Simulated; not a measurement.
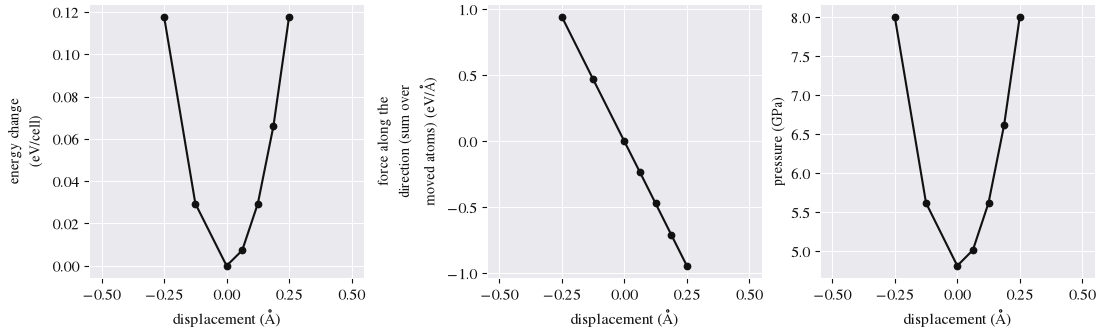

Plotted: energy change, force along the direction (sum over moved atoms) and pressure against displacement for ZnAu, space group Pm-3m (No. 221).

The given structure:
```xyz
2
Lattice="3.1470 0.0000 0.0000 0.0000 3.1470 0.0000 0.0000 0.0000 3.1470" Properties=species:S:1:pos:R:3 pbc="T T T"
Zn    1.5735    1.5735    1.5735
Au    0.0000    0.0000    0.0000
```

Method: all atoms of one element of a crystal moved along a line, all else fixed, by plane-wave density functional theory with PAW datasets, free energies less that of the undisturbed cell, pressure positive in compression; scalar-relativistic. Level: PBE, no spin polarisation.

wave cutoff 420 eV; k mesh 16×16×16; occupations Gaussian; smearing width 0.15 eV; k shift (0, 0, 0) (mesh steps); start as given; moved element Zn; direction (−1, 0, 0) (Cartesian unit vector).

The points at displacement −0.375, −0.125, 0.25 and 0.5 follow from computed ones by symmetry.

The points at displacement −0.5000 Å, −0.3750 Å, 0.3125 Å, 0.3750 Å, 0.4375 Å and 0.5000 Å are left out of the plot. What values does the calculation give there?

```tsv
displacement (Å)	energy change (eV/cell)	force along the direction (sum over moved atoms) (eV/Å)	pressure (GPa)
-0.5000	0.4678	1.84	17.1
-0.3750	0.2647	1.41	11.9
0.3125	0.1840	-1.18	9.8
0.3750	0.2647	-1.41	11.9
0.4375	0.3596	-1.63	14.3
0.5000	0.4678	-1.84	17.1
```

Caveats: reference crystal is not relaxed.

Run times: 9 of the runs behind this (PBE single point; inputs of 2 atoms) needed 4.5 to 34 s of wall time each (median 24 s), on one thread of Arm Neoverse V1 or Arm Neoverse V2. Launch command: `dft run input.yaml --threads 1 --pin off --max-ram 2560MiB --backend cpu --events-out ev --progress --plain --runs-dir out`. The hosts were shared, so the times are rough. The program was a development build.
